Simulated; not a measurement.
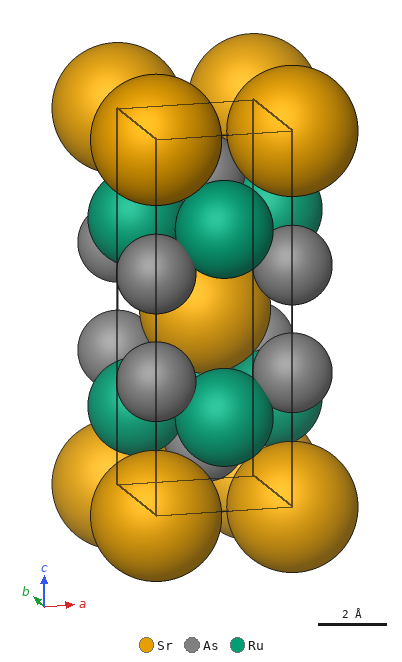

A space-filling rendering, viewed slightly off an axis. Thin lines show the conventional unit cell, with boundary atoms drawn in all their periodic places. Cell: a = 4.175 Å, b = 4.175 Å, c = 11.401 Å, α = 90.00°, β = 90.00°, γ = 90.00°.

Notes on the structure:

The stoichiometry is SrAs$_{2}$Ru$_{2}$. The structure has I4/mmm (No. 139) symmetry and a body-centred tetragonal lattice. In terms of structure types, this is ThCr₂Si₂ type. The cell comprises 2 formula units: 2 Sr, 4 As, 4 Ru.

It goes back to a structure listed in the Materials Project. Earlier steps of the study may have refined or changed the cell and positions. A calculation with the program used it as input.

At this level of theory the cell isn't at rest (stretched, at -6 GPa), so its distances can differ from those at equilibrium, the more so the softer the solid.

Timing: the LDA single point behind this (5 atoms in its input) took 15 s (wall time) on one thread (processor not recorded). Command: `dft run input.yaml --threads 1 --pin off --max-ram 1331MiB --backend cpu --events-out ev --progress --plain --runs-dir out`. The program was a development build.
